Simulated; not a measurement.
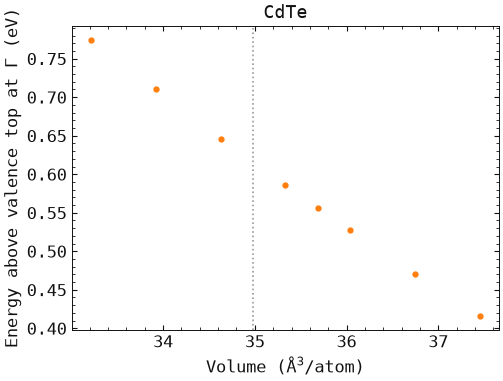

Lowest conduction level at Γ, counted from the valence-band top at Γ. One run is left out (dotted line).

System: wurtzite CdTe, space group P6_3mc, 4 atoms in the cell. The cell is scaled at fixed shape and fractional positions. At 35.33 Å³/atom, a = 4.633 Å, c = 7.602 Å (hexagonal axes). Method: PBEsol, built-in PAW set, no spin polarisation, no spin-orbit coupling, 8×8×4 k mesh, 420 eV cutoff, Fermi-Dirac smearing of 0.01 eV.

```csv
volume,Γ (eV),pressure (GPa)
33.21 Å³/atom,0.77,1.3
33.92 Å³/atom,0.71,0.3
34.63 Å³/atom,0.65,−0.5
35.33 Å³/atom,0.59,−1.3
35.69 Å³/atom,0.56,−1.6
36.04 Å³/atom,0.53,−1.9
36.75 Å³/atom,0.47,−2.5
37.45 Å³/atom,0.42,−3.0
```

Question: Fill in the row for 34.98 Å³/atom.

Answer: A fit through the other points against the logarithm of the volume gives 0.62 eV at Γ (a straight line). The run itself gives 0.62 eV, within 0.01 eV of the estimate.

Question: What is the deformation potential dE/d ln V?

Answer: A straight line against ln V has a slope of −3.0 eV at Γ.

The PAW data sets were made with another functional. Spin-orbit coupling is left out, which matters for Te. LDA, GGA and most meta-GGA functionals understate gaps. The usual form of CdTe is zincblende.

Time and hardware: 9 timed runs behind this (inputs of 4 atoms) took 5 to 81 s of wall time each (median 20 s), on one thread of various AMD EPYC and Arm Neoverse processors. Launch command: `dft run input.yaml --threads 1 --pin off --max-ram 6144MiB --backend cpu --events-out ev --progress --plain --runs-dir out`. The hosts were shared, and the program was a development build.
